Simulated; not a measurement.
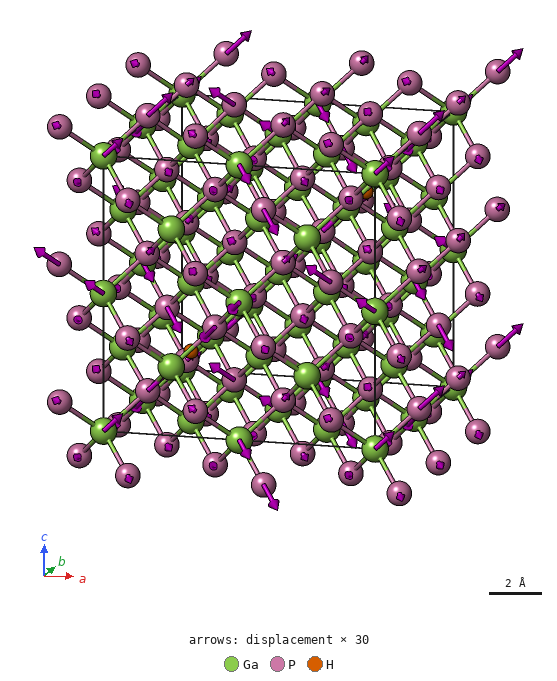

This is a relaxation of a defect cell of composition Ga16P16H (cell charge −1) (coarse preliminary run). The starting structure is drawn; purple arrows show the displacements, magnified 30 times.

A ball-and-stick model of the conventional cell (2 times the calculation's cell), seen slightly off an axis. Lengths and directions refer to the drawn axes.

Case: H interstitial, charge -1, atoms relaxed at the host's cell.

Method: DFT PBE, scalar-relativistic, plane waves, PAW.

The input:
```yaml
crystal:
  lattice:
    - [5.5051169748, 5.5051169748, -5.5051169748]
    - [-5.5051169748, -5.5051169748, -5.5051169748]
    - [-5.5051169748, 5.5051169748, 5.5051169748]
  atoms:
    - { symbol: Ga, position: [0.2517469565, 0.5, 0.2517469565] }
    - { symbol: Ga, position: [0.5, 0.25, 0.25] }
    - { symbol: Ga, position: [0.75, 0.0, 0.25] }
    - { symbol: Ga, position: [0.7482530435, 0.5, 0.7482530435] }
    - { symbol: Ga, position: [0.0, 0.5, 0.4995582878] }
    - { symbol: Ga, position: [0.25, 0.25, 0.5] }
    - { symbol: Ga, position: [0.5004417122, 0.0004417122, 0.5004417122] }
    - { symbol: Ga, position: [0.75, 0.75, 0.5] }
    - { symbol: Ga, position: [1.0, 0.7517469565, 0.2517469565] }
    - { symbol: Ga, position: [0.4995582878, 0.5, 0.0] }
    - { symbol: Ga, position: [0.7482530435, 0.2482530435, 0.0] }
    - { symbol: Ga, position: [0.0, 0.2482530435, 0.7482530435] }
    - { symbol: Ga, position: [0.25, 1.0, 0.75] }
    - { symbol: Ga, position: [0.5, 0.75, 0.75] }
    - { symbol: Ga, position: [0.0, -0.0004417122, 0.0] }
    - { symbol: Ga, position: [0.2517469565, 0.7517469565, 0.0] }
    - { symbol: P, position: [0.2473036767, 0.5, 0.0] }
    - { symbol: P, position: [0.4993661396, 0.2492365616, 0.0] }
    - { symbol: P, position: [0.7492365616, -0.0006338604, 0.0] }
    - { symbol: P, position: [0.7492365616, 0.5, 0.4993661396] }
    - { symbol: P, position: [0.0, 0.5, 0.2473036767] }
    - { symbol: P, position: [0.2507634384, 0.2501295781, 0.2507634384] }
    - { symbol: P, position: [0.5006338604, 0.0006338604, 0.2498704219] }
    - { symbol: P, position: [0.7501295781, 0.7507634384, 0.2507634384] }
    - { symbol: P, position: [0.0, 0.7473036767, 0.0] }
    - { symbol: P, position: [0.4993661396, 0.5, 0.7492365616] }
    - { symbol: P, position: [0.7526963233, 0.2526963233, 0.7526963233] }
    - { symbol: P, position: [0.0, 0.2492365616, 0.4993661396] }
    - { symbol: P, position: [0.2498704219, 0.0006338604, 0.5006338604] }
    - { symbol: P, position: [0.5006338604, 0.7498704219, 0.5006338604] }
    - { symbol: P, position: [0.0, -0.0006338604, 0.7492365616] }
    - { symbol: P, position: [0.2507634384, 0.7507634384, 0.7501295781] }
    - { symbol: H, position: [0.0, 0.5, 0.0] }
  host:
    lattice:
      - [0.0, 2.7525584874, 2.7525584874]
      - [2.7525584874, 0.0, 2.7525584874]
      - [2.7525584874, 2.7525584874, 0.0]
    atoms:
      - { symbol: Ga, position: [0.0, 0.0, 0.0] }
      - { symbol: P, position: [0.25, 0.25, 0.25] }
total_charge: -1
basis:
  ecutwfc: 420
  xc_grid: 2
kpoints:
  mp_grid: { grid: [1, 1, 1], shift: [0.0, 0.0, 0.0] }
hamiltonian:
  xc: pbe
scf:
  occupations: { method: gaussian, width: 0.01 }
output:
  forces: true
  stress: false
  eigenvalues: true
  charged_corrections:
    defect_position: [0.0, 0.5, 0.0]
    epsilon: [[12.8535, 0.0, 0.0], [0.0, 12.8535, 0.0], [0.0, 0.0, 12.8535]]
relax:
  adjacent_minimum: "off"
  f_tol: 0.025
  max_steps: 45
```

Command:
```bash
dft run input.yaml --threads 4 --pin off --max-ram 8192MiB --backend cpu --events-out ev --progress --plain --runs-dir out
```

Q: What happened in the run?

A: The energy falls by 55.2 meV per cell of the calculation in 2 geometry steps. The largest force component goes from 0.15 to 0.013 eV/Å. The largest moves, 0.047 Å, are those of P17, P21, P25 and P27. P21 goes along [1 −1 −1]. Largest moves by element: P 0.047 Å, Ga 0.036 Å. H stays in place. The cell doesn't change. Near-neighbour distances that change, for instance: Ga10–P18 2.390 → 2.417 Å, Ga11–P21 2.387 → 2.373 Å, Ga10–P17 2.405 → 2.416 Å, Ga11–P18 2.376 → 2.369 Å. Bond angles that change, for instance: P21–Ga9–P25 107.6° → 105.4°.

Limits of the set-up: the cell is charged, on a uniform background, and energies carry no finite-size correction.

Cost: the PBE relaxation behind this (33 atoms in its input) took 7.7 s of wall time on 4 threads of Arm Neoverse V2, with a peak memory of 0.73 GiB. The machine was shared, and the program was a development build.
